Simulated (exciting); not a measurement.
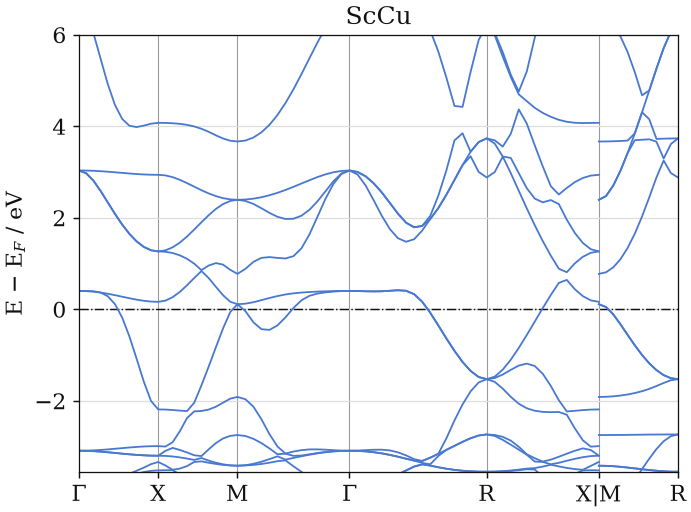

Band structure. Energies are counted from the Fermi level.

Question: Which Bravais lattice do the labels of the path belong to?

Answer: A simple cubic lattice: the path Γ–X–M–Γ–R–X|M–R runs through the special points of its Brillouin zone.

Calculation on CsCl-type ScCu, space group Pm-3m (No. 221), 2 atoms in the cell; cubic a = 3.256 Å.

Computed with exciting sodium: LDA, all-electron LAPW+lo, shipped species files, valence relativity iora*, no spin polarisation, no spin-orbit coupling, 8×8×8 k mesh, Methfessel-Paxton smearing of 0.2 eV.

Question: Does this material conduct, going by its bands?

Answer: A metal: 2 bands cross the Fermi level along this path.

Question: Which levels at X lie nearest to the Fermi level?

Answer: At X the nearest levels lie 2.18 eV below and 0.17 eV above the Fermi level.

Question: On which lines of the path do bands cross the Fermi level?

Answer: Bands cross the Fermi level on every line of the path.

The k mesh is thin for a metal, so its Fermi level is uncertain. Bands are joined in order of energy, so crossings between the computed points show as kinks or gaps.

Cost: the LDA band structure behind this (2 atoms in its input) took 1.9 min of wall time on one thread of Arm Neoverse V2. Command: `OMP_NUM_THREADS=1 exciting_smp`. The host was shared, so the time is rough.
